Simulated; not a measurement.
**Geometry relaxation, with input and output: CuSi11O24 (part 2 of 4)**

The same run, continued: CuSi11O24 (defect cell, 36 atoms in the cell); DFT PBE, scalar-relativistic, plane waves, PAW, spin-polarised; cutoff 420 eV, 2×2×2 k-mesh, Gaussian smearing of 0.01 eV, collinear spins. The structure derives from a Materials Project entry. It belongs to a series of runs on one base structure; here: Cu on a Si site (c), charge +0, atoms relaxed at the host's cell.

### What the program printed, continued
```
relax step   5: F+E_penalty+E_count = -27267.72243316 eV  Δ(F+E_penalty+E_count) = -4.229e-2 eV  max|allowed force component| = 2.118e-1 eV/Å  Δτ_max = 0.0462 Å  (6 SCF iters, dr2 threshold 1.00e-4 eV, accepted)
SCF 6 converged in 10 iterations: F = -27267.811132 eV  dr2 = 1.11e-6
relax step   6: F+E_penalty+E_count = -27267.81113191 eV  Δ(F+E_penalty+E_count) = -8.870e-2 eV  max|allowed force component| = 1.318e-1 eV/Å  Δτ_max = 0.2000 Å  (10 SCF iters, dr2 threshold 2.80e-6 eV, accepted)
SCF 7 converged in 10 iterations: F = -27267.823834 eV  dr2 = 6.22e-7
relax step   7: F+E_penalty+E_count = -27267.82383374 eV  Δ(F+E_penalty+E_count) = -1.270e-2 eV  max|allowed force component| = 8.430e-2 eV/Å  Δτ_max = 0.0884 Å  (10 SCF iters, dr2 threshold 1.09e-6 eV, accepted)
SCF 8 converged in 8 iterations: F = -27267.823679 eV  dr2 = 1.17e-6
relax step   8: F+E_penalty+E_count = -27267.82367893 eV  Δ(F+E_penalty+E_count) = +1.548e-4 eV  max|allowed force component| = 1.118e-1 eV/Å  Δτ_max = 0.0402 Å  (8 SCF iters, dr2 threshold 2.75e-6 eV, rejected (line search))
SCF 9 converged in 10 iterations: F = -27267.823834 eV  dr2 = 1.13e-8
relax step   9: F+E_penalty+E_count = -27267.82383425 eV  Δ(F+E_penalty+E_count) = -5.054e-7 eV  max|allowed force component| = 8.423e-2 eV/Å  Δτ_max = 0.0000 Å  (10 SCF iters, accepted)
SCF 10 converged in 8 iterations: F = -27267.823674 eV  dr2 = 1.05e-6
relax step  10: F+E_penalty+E_count = -27267.82367408 eV  Δ(F+E_penalty+E_count) = +1.602e-4 eV  max|allowed force component| = 1.117e-1 eV/Å  Δτ_max = 0.0402 Å  (8 SCF iters, dr2 threshold 2.90e-6 eV, rejected (line search))
SCF iter   1: F=—  HF=-27267.828810 eV  |F-HF|=—  |Δ(HF+E_count)|=         —  Δρ=1.03e-3 (↑9.91e-4 ↓1.03e-3)  dr2=1.02e-2  dr2_m=8.15e-4  M=3.000 μB ∫|m|=3.096 μB  β_m=0.30  ethr=4.72e-5  ⟨swp⟩=3.0  Hψ=1675  notcnv=0  defer=199
preconditioner: auto → Resta (q_TF=auto, 2.352 Å⁻¹)  ε∞=3.1  [insulator: Δε(μ)=0.394 eV  Ē_g=16.090 eV  σ=0.010 eV  W_gap=1.00  n_scr=108 (ndim 8)  ℏωp=23.3 eV  f_vac=0.199  D(μ)=0.00/eV (n_scr^D=0)  ε∞_Penn≈3.1]
spin=Collinear: Resta preconditioning applied to the charge; magnetization (m = ρ↑ − ρ↓) channel mixes plain (no charge-response kernel on spin).
SCF iter   2: F=—  HF=-27267.827899 eV  |F-HF|=—  |Δ(HF+E_count)|=   9.11e-4  Δρ=7.29e-4 (↑7.20e-4 ↓7.29e-4)  dr2=5.36e-3  dr2_m=4.12e-4  M=3.000 μB ∫|m|=3.096 μB  β_m=0.65  ethr=4.91e-6  ⟨swp⟩=1.0  Hψ=978  notcnv=0  defer=199
SCF iter   3: F=—  HF=-27267.827994 eV  |F-HF|=—  |Δ(HF+E_count)|=   9.53e-5  Δρ=1.06e-3 (↑2.34e-4 ↓1.06e-3)  dr2=8.45e-3  dr2_m=9.24e-4  M=3.000 μB ∫|m|=3.096 μB  β_m=0.44  ethr=2.59e-6  ⟨swp⟩=2.0  Hψ=1148  notcnv=0  defer=199
SCF iter   4: F=—  HF=-27267.827144 eV  |F-HF|=—  |Δ(HF+E_count)|=   8.50e-4  Δρ=2.93e-4 (↑1.02e-4 ↓2.93e-4)  dr2=4.96e-4  dr2_m=7.14e-5  M=3.000 μB ∫|m|=3.096 μB  β_m=0.38  ethr=2.59e-6  ⟨swp⟩=2.0  Hψ=1005  notcnv=0  defer=199
SCF iter   5: F=—  HF=-27267.827106 eV  |F-HF|=—  |Δ(HF+E_count)|=   3.85e-5  Δρ=1.28e-4 (↑8.25e-5 ↓1.28e-4)  dr2=1.06e-4  dr2_m=1.06e-5  M=3.000 μB ∫|m|=3.096 μB  β_m=0.44  ethr=2.40e-7  ⟨swp⟩=2.0  Hψ=1123  notcnv=0  defer=199
SCF iter   6: F=—  HF=-27267.827117 eV  |F-HF|=—  |Δ(HF+E_count)|=   1.12e-5  Δρ=4.83e-5 (↑3.70e-5 ↓4.83e-5)  dr2=2.20e-5  dr2_m=1.83e-6  M=3.000 μB ∫|m|=3.096 μB  β_m=0.48  ethr=5.14e-8  ⟨swp⟩=2.3  Hψ=968  notcnv=0  defer=199
SCF iter   7: F=—  HF=-27267.826245 eV  |F-HF|=—  |Δ(HF+E_count)|=   8.72e-4  Δρ=1.43e-5 (↑1.23e-5 ↓1.43e-5)  dr2=3.19e-6  dr2_m=8.99e-8  M=3.000 μB ∫|m|=3.096 μB  β_m=0.54  ethr=1.06e-8  ⟨swp⟩=2.0  Hψ=1068  notcnv=0  defer=199
SCF iter   8: F=—  HF=-27267.826245 eV  |F-HF|=—  |Δ(HF+E_count)|=   2.90e-7  Δρ=5.44e-6 (↑4.94e-6 ↓5.44e-6)  dr2=4.20e-7  dr2_m=1.27e-8  M=3.000 μB ∫|m|=3.096 μB  β_m=0.77  ethr=1.54e-9  ⟨swp⟩=3.0  Hψ=1315  notcnv=0  defer=199
SCF iter   9: F=-27267.826246 eV  HF=-27267.826246 eV  |F-HF|=4.87e-8  |Δ(HF+E_count)|=   3.40e-7  Δρ=2.54e-6 (↑2.02e-6 ↓2.54e-6)  dr2=7.82e-8  dr2_m=2.27e-9  M=3.000 μB ∫|m|=3.096 μB  ethr=4.83e-11  ⟨swp⟩=18.0  Hψ=6840  notcnv=0
SCF 11 converged in 9 iterations: F = -27267.826246 eV  dr2 = 7.82e-8
relax step  11: F+E_penalty+E_count = -27267.82624577 eV  Δ(F+E_penalty+E_count) = -2.412e-3 eV  max|allowed force component| = 1.431e-2 eV/Å  Δτ_max = 0.0201 Å  (9 SCF iters, accepted)
```

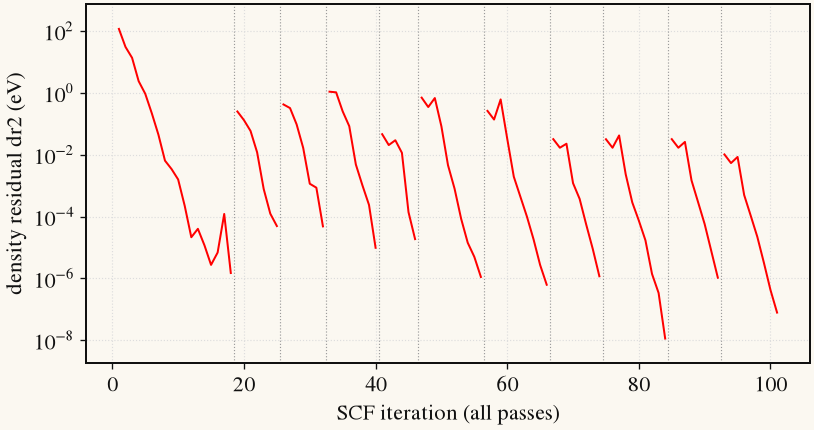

**Figure 1.** Convergence of the self-consistent field: density residual dr2 against the SCF iteration. The dotted lines part the SCF passes of the relaxation: geometry steps, rejected trials and re-solves on a re-selected basis. The 11 passes take 6 to 18 iterations each, 101 in all.

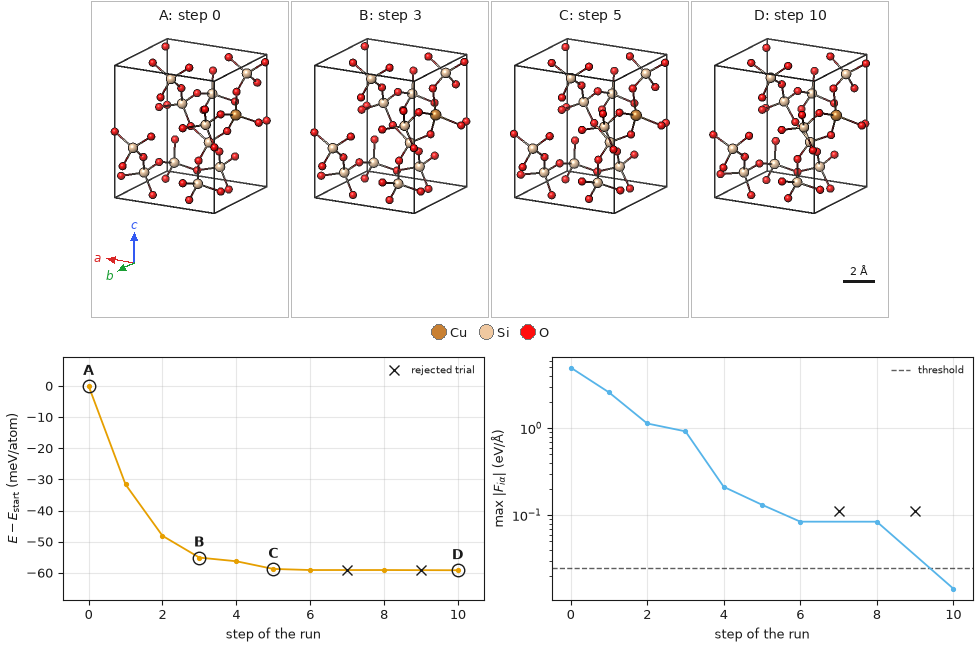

**Figure 2.** Frames of the relaxation (ball-and-stick view of the cell of the calculation (origin shifted), with bonded neighbours outside it, seen at an oblique angle) above the curves, on which the letters mark them (the first geometry is step 0 here and step 1 in the log).

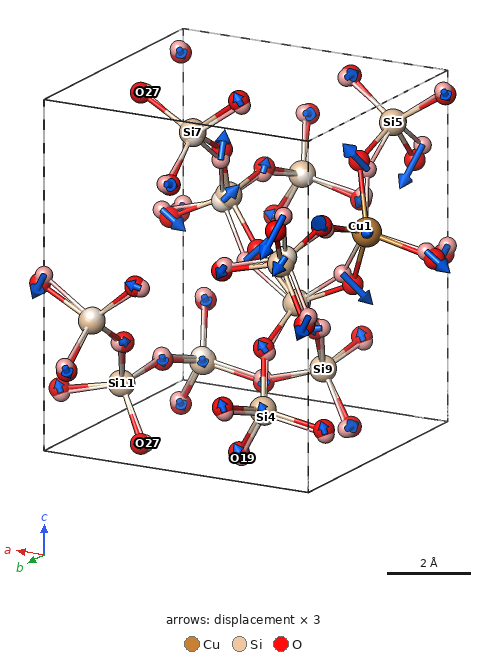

**Figure 3.** Start (faint) and end (solid) with the displacements as blue arrows, magnified 3 times (ball-and-stick view of the cell of the calculation (origin shifted), with bonded neighbours outside it, seen at an oblique angle). The largest moves, 0.44 Å, are those of O13 and O28. By element the largest moves are O 0.44 Å, Si 0.20 Å, Cu 0.12 Å. The cell stays as it was. Distances before and after: Cu1–O20 1.623 → 1.828 Å, Cu1–O24 1.623 → 1.820 Å. Among the angles that change: Cu1–O20–Si8 153.6° → 132.8°, Cu1–O33–Si12 153.6° → 139.3°, O20–Cu1–O33 107.5° → 94.8°. Over 10 geometry steps the energy falls by 59.2 meV per atom. Largest force component: 5 eV/Å at the start, 0.014 eV/Å at the end. The line search rejected the trial steps at points 7, 9 (counted from 0) and went back. (Atoms are counted from 1 in the order of the input.)

```
SCF converged after 9 iterations
Magnetization: 3.0000 μB (105.0000 up, 102.0000 down)
Absolute magnetization: 3.0955 μB (∫|ρ↑−ρ↓|, with the PAW one-centre terms)
Spin contamination: 0.0056 ħ² per cell (⟨S²⟩ above its minimum at these occupations)
Per-site moments (μB) at R_I (Å): [(1.020284220946229, 0.7508507188297244), (-2.0486994997595397e-5, 0.6675557443386556), (-3.1511132312571175e-5, 0.6663887701049613), (-2.0486994997439974e-5, 0.667555744338656), (0.0010952800558480242, 0.6665923107264522), (-2.5074649522738597e-5, 0.6667572158771777), (-2.507464952273068e-5, 0.6667572158771776), (0.001095280055848109, 0.6665923107264524), (0.00025612898812079254, 0.6672594221247269), (0.0014194911820214853, 0.667003152034774), (-2.2029706235707253e-5, 0.6696544293556305), (0.0014194911820217524, 0.6670031520347732), (0.04021441114818447, 0.6665923107264522), (0.0010927435483065087, 0.6700303031085453), (0.009256120989511351, 0.6670031520347732), (0.021405645698245167, 0.6672829360931025), (0.01501593167092816, 0.6691176118069974), (0.0009652324091910172, 0.6663887701049617), (0.0024722660759635014, 0.667555744338656), (0.3181120339505028, 0.6725717211403808), (0.0017603294286520233, 0.6690670412562515), (0.014215498683415448, 0.6688941687203478), (0.0038847957451557695, 0.6672594221247269), (0.3127120536025691, 0.6707852229053981), (0.021405645698245265, 0.6672829360931029), (0.009256120989511523, 0.667003152034774), (0.0010927435483066169, 0.6700303031085455), (0.04021441114818459, 0.6665923107264524), (0.31811203395050275, 0.6725717211403806), (0.0024722660759635357, 0.6675557443386556), (0.0009652324091911085, 0.6663887701049613), (0.015015931670928111, 0.6691176118069969), (0.31271205360256854, 0.6707852229053979), (0.0038847957451556814, 0.6672594221247269), (0.014215498683415491, 0.6688941687203475), (0.0017603294286520279, 0.6690670412562509)]
Free energy (F): -27267.826246 eV
Harris-Foulkes:  -27267.826246 eV  (|F-HF|=4.87e-8)
Internal energy: -27267.826246 eV  (E = F + TS)
E sigma→0 (E₀):  -27267.826246 eV
Fermi energy:    2.323413 eV
--- Per-component energies (eV) ---
  E_band       = -1602.345913
  E_kinetic    = 5055.580711
  E_local      = -19706.172661  (includes V_loc(G=0)·N_el)
  E_nonlocal   = 1790.333724
  E_hartree    = 7744.889864
  E_xc         = -2476.701711
  E_vxc        = -2901.972238  (∫ρ·V_xc dr)
  E_paw        = -11103.352473  (= ΣΔE_a)
  E_vpaw       = -1329.974831  (= ΣTr[D̂ρ^β])
  E_aug_tail   = 0.061918  (compensation charges beyond the density's cutoff)
  E_ewald      = -8572.465619
  E_smearing   = -0.000000  (= −TS)
  E_closure    = -0.000000  (closes the sum)
  Σ components = -27267.826246   (vs F -27267.826246, Δ=0.00e0)
--- Forces (eV/Å), atoms counted from 1 ---
  atom   1  Cu     0.00000000     0.00000000    -0.00684660
  atom   2  Si    -0.00563028    -0.00488137     0.00014107
  atom   3  Si     0.00000000     0.00000000    -0.00496423
  atom   4  Si     0.00563028     0.00488137     0.00014107
  atom   5  Si     0.00533591    -0.00225433     0.00828359
  atom   6  Si    -0.00439509    -0.00036576    -0.00709158
  atom   7  Si     0.00439509     0.00036576    -0.00709158
  atom   8  Si    -0.00533591     0.00225433     0.00828359
  atom   9  Si     0.00000000     0.00000000    -0.00026471
  atom  10  Si     0.01109258     0.01340122     0.01014405
  atom  11  Si     0.00000000     0.00000000    -0.00087573
  atom  12  Si    -0.01109258    -0.01340122     0.01014405
  atom  13  O     -0.00325282    -0.01207888    -0.01275769
  atom  14  O     -0.00275454     0.00045088     0.00064109
  atom  15  O      0.00512037     0.00181231    -0.00206294
  atom  16  O      0.00093026    -0.00163863    -0.00653440
  atom  17  O     -0.00067719    -0.00213027    -0.00093645
  atom  18  O     -0.00148247     0.00061533     0.00501320
  atom  19  O     -0.00177547    -0.00109484     0.00194711
  atom  20  O     -0.00566889    -0.00711755     0.00754918
  atom  21  O     -0.00408834     0.00224773     0.00073392
  atom  22  O      0.00463308     0.00303938    -0.00081311
  atom  23  O      0.00060063    -0.00001240     0.00124339
  atom  24  O     -0.01430845    -0.00306708     0.00096825
  atom  25  O     -0.00093026     0.00163863    -0.00653440
  atom  26  O     -0.00512037    -0.00181231    -0.00206294
  atom  27  O      0.00275454    -0.00045088     0.00064109
  atom  28  O      0.00325282     0.01207888    -0.01275769
  atom  29  O      0.00566889     0.00711755     0.00754918
  atom  30  O      0.00177547     0.00109484     0.00194711
  atom  31  O      0.00148247    -0.00061533     0.00501320
  atom  32  O      0.00067719     0.00213027    -0.00093645
  atom  33  O      0.01430845     0.00306708     0.00096825
  atom  34  O     -0.00060063     0.00001240     0.00124339
  atom  35  O     -0.00463308    -0.00303938    -0.00081311
  atom  36  O      0.00408834    -0.00224773     0.00073392
  max |Σ_I F_I| component: 1.40e-5 eV/Å
--- Band table (eV; the first three rows and the last of 6) ---
  k-point 0 ↑: bands = ["-111.9455", "-69.3289", "-69.2458", "-69.1632", "-17.3965", "-17.1717", "-17.1427", "-17.0733", "-16.8388", "-16.7099", "-16.5117", "-16.3283", "-16.1998", "-16.1448", "-15.8333", "-15.6851", "-15.6385", "-15.6105", "-15.5977", "-15.5844", "-15.5707", "-15.5640", "-15.5556", "-15.5082", "-15.4404", "-15.2609", "-15.1773", "-15.1503", "-7.3552", "-6.8753", "-6.8158", "-6.3761", "-6.0608", "-5.6354", "-5.4077", "-5.0315", "-4.6517", "-4.5669", "-4.1337", "-3.8889", "-3.8394", "-3.8085", "-3.7292", "-3.6149", "-3.5921", "-3.5078", "-3.4403", "-3.2811", "-3.1459", "-3.0953", "-3.0080", "-2.9202", "-1.8948", "-1.8184", "-1.7210", "-1.4991", "-1.3217", "-1.2363", "-1.2120", "-1.1527", "-1.1217", "-1.0923", "-0.9709", "-0.9074", "-0.8338", "-0.7633", "-0.6488", "-0.5451", "-0.5141", "-0.4762", "-0.4370", "-0.4168", "-0.3103", "-0.2879", "-0.2233", "-0.1059", "-0.0829", "-0.0074", "0.0284", "0.0820", "0.2193", "0.2605", "0.3078", "0.4801", "0.5201", "0.5638", "0.5759", "0.6772", "0.7358", "0.8109", "0.8909", "0.9482", "1.0151", "1.1149", "1.1748", "1.2333", "1.2820", "1.3815", "1.4250", "1.4386", "1.5710", "1.6227", "1.6706", "1.7334", "1.9228", "8.0892", "9.2537", "9.5031", "9.6162", "9.9298", "10.4063", "10.5605", "10.6968", "10.7205", "10.7889", "10.8943", "11.0539", "11.1101", "11.1853", "11.2950", "11.3489", "11.4065", "11.5608", "11.5778", "11.8468", "11.9299", "11.9937", "12.0152", "12.1781", "12.2648", "12.3725", "12.4898", "12.5866", "12.6610", "12.8402", "12.8906", "13.1936", "13.2554", "13.4116", "13.4473", "13.5408"]
  k-point 1 ↑: bands = ["-111.9455", "-69.3289", "-69.2458", "-69.1632", "-17.4103", "-17.1612", "-17.1309", "-17.0290", "-16.8997", "-16.6906", "-16.5887", "-16.2660", "-16.1942", "-16.1028", "-15.8792", "-15.6731", "-15.6481", "-15.6071", "-15.5937", "-15.5846", "-15.5688", "-15.5659", "-15.5558", "-15.5163", "-15.4461", "-15.2664", "-15.1671", "-15.1484", "-7.3395", "-6.8701", "-6.7380", "-6.5846", "-5.9904", "-5.6264", "-5.2687", "-5.0496", "-4.8049", "-4.5525", "-4.0013", "-3.9758", "-3.8204", "-3.8002", "-3.7334", "-3.6580", "-3.5656", "-3.4976", "-3.4465", "-3.2824", "-3.2135", "-3.0485", "-2.9783", "-2.9379", "-1.8810", "-1.8190", "-1.7031", "-1.4499", "-1.3713", "-1.2667", "-1.2433", "-1.1116", "-1.0959", "-1.0786", "-0.9898", "-0.9128", "-0.8474", "-0.7600", "-0.6618", "-0.6198", "-0.5587", "-0.4888", "-0.4327", "-0.3973", "-0.3362", "-0.2272", "-0.1692", "-0.0802", "-0.0418", "-0.0229", "0.0405", "0.0524", "0.1966", "0.2545", "0.3482", "0.4175", "0.4976", "0.5450", "0.6130", "0.6649", "0.7727", "0.8271", "0.9040", "1.0102", "1.0654", "1.0814", "1.1549", "1.2423", "1.2571", "1.3576", "1.3758", "1.4862", "1.5313", "1.6062", "1.6675", "1.7588", "1.9263", "8.0899", "9.2412", "9.4939", "9.6389", "9.9576", "10.4318", "10.5625", "10.5995", "10.7621", "10.8033", "10.8717", "11.0384", "11.0939", "11.2397", "11.3091", "11.3826", "11.4380", "11.5530", "11.6969", "11.7353", "11.8698", "11.9072", "12.0131", "12.1457", "12.1756", "12.2270", "12.4436", "12.6322", "12.7866", "12.9328", "13.1121", "13.2039", "13.2336", "13.3867", "13.4225", "13.6520"]
```

Cost: the PBE relaxation behind this (36 atoms in its input) needed 4.3 min (wall time) on 4 threads of Arm Neoverse V2, with a peak memory of 1.7 GiB. Command: `dft run input.yaml --threads 4 --pin off --max-ram 10240MiB --backend cpu --events-out ev --progress --plain --runs-dir out`. The machine was shared, so the time is rough. The program was a development build.
